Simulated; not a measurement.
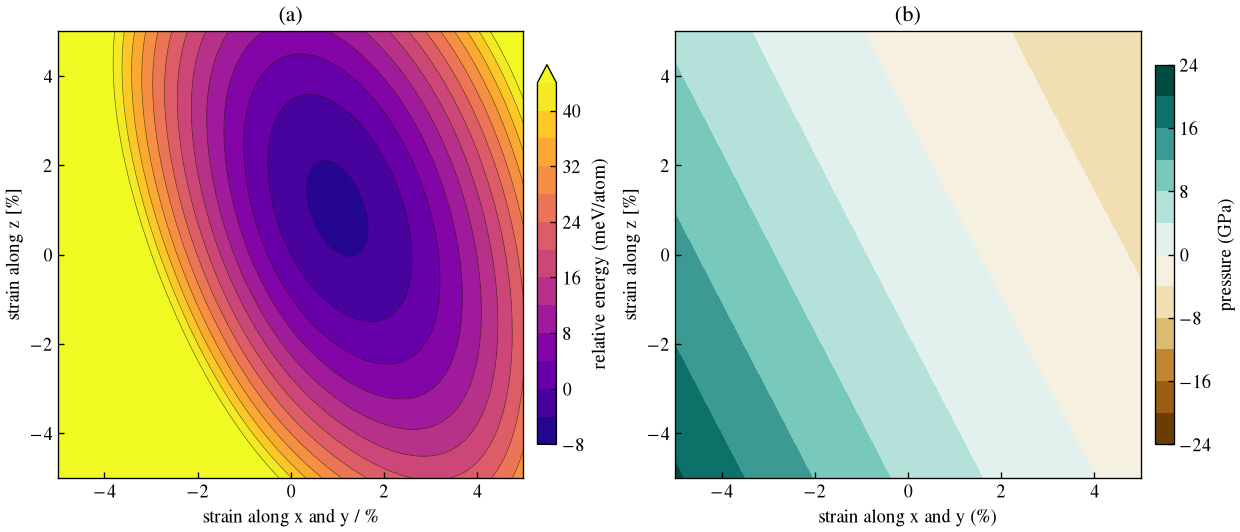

SiGe (F-43m, No. 216; 2 atoms in the cell). The cell is strained homogeneously, by one strain along x and y and another along z, with fractional coordinates fixed (x, y and z along the cube axes). First axis: strain along x and y. Second axis: strain along z. Grid: 5 × 5 points. Points are written as (first, second). Energies: meV/atom, counted from the unstrained cell. The reference cell is the one listed in the database, not relaxed at this level. Method: DFT PBE, scalar-relativistic, plane waves, PAW. Settings: cutoff 420 eV, k-mesh 8×8×8, gaussian smearing 0.05 eV, no spin polarisation.

Panel (a) is the energy and panel (b) the computed pressure on the same grid.

Drawn: filled contours, one colour for all values above the top of the scale. Between grid points the surface is interpolated.

> How does the pressure vary over the map, and what is it at the lowest grid point?

It runs from −6.6 GPa at (5.0 %, 5.0 %) to 20.6 GPa at (−5.0 %, −5.0 %). At the lowest grid point, (0.0 %, 2.5 %), it is 0.4 GPa.

```csv
"strain along z ↓, strain along x and y →",−5.0,−2.5,0.0,2.5,5.0
5.0,7.2,2.5,−1.3,−4.3,−6.6
2.5,10.0,4.7,0.4,−2.9,−5.5
0.0,13.2,7.2,2.4,−1.4,−4.3
−2.5,16.7,10.0,4.7,0.4,−2.9
−5.0,20.6,13.2,7.2,2.4,−1.3
```
